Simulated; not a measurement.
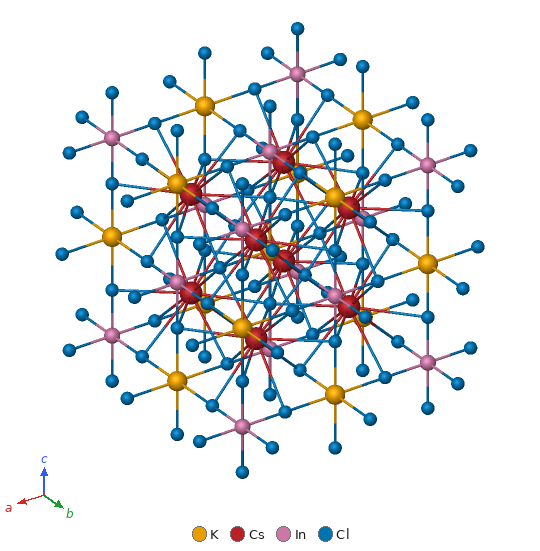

Cs2KInCl6, space group Fm-3m (No. 225), a = 10.889 Å, b = 10.889 Å, c = 10.889 Å, α = 90.00°, β = 90.00°, γ = 90.00°

```
site  Wyckoff       x       y       z
   K       4b  0.5000  0.0000  0.0000
  Cs       8c  0.2500  0.2500  0.7500
  In       4a  0.0000  0.0000  0.0000
  Cl      24e  0.2305  0.0000  0.0000
```

Origin: the geometry relaxed with DFT PBEsol, scalar-relativistic, plane waves, PAW.

Compute the Voronoi cell of each site (no radii): faces and volume.

```
site  faces above 1 % of the sphere  volume (Å³)  solid angle by neighbour (%)
   K                              6        25.23                    Cl 99 Cs 1
  Cs                             12        40.77                Cl 99 K 1 Cs 0
  In                              6        15.81                        Cl 100
  Cl                             14        33.37        Cl 34 Cs 33 In 17 K 16
```

Weighted by multiplicity the volumes add up to the cell volume, 1291.2 Å³.

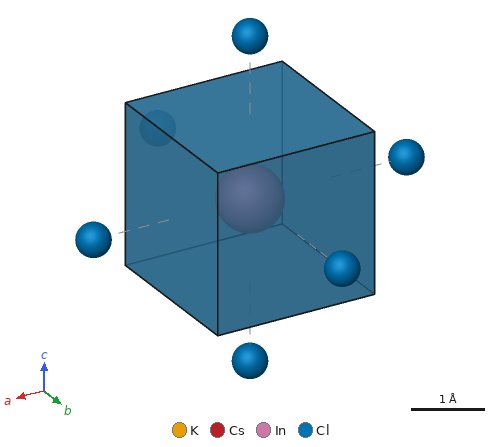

The computed Voronoi cell of In, with the neighbours that bound it.

Timing: the PBEsol cell relaxation behind this (10 atoms in its input) took 37 s of wall time on 2 threads of Arm Neoverse V1, with a peak memory of 0.7 GiB. Command: `dft run input.yaml --threads 2 --pin off --max-ram 5120MiB --backend cpu --events-out ev --progress --plain --runs-dir out`. The host was shared, so the time is rough. The program was a development build.
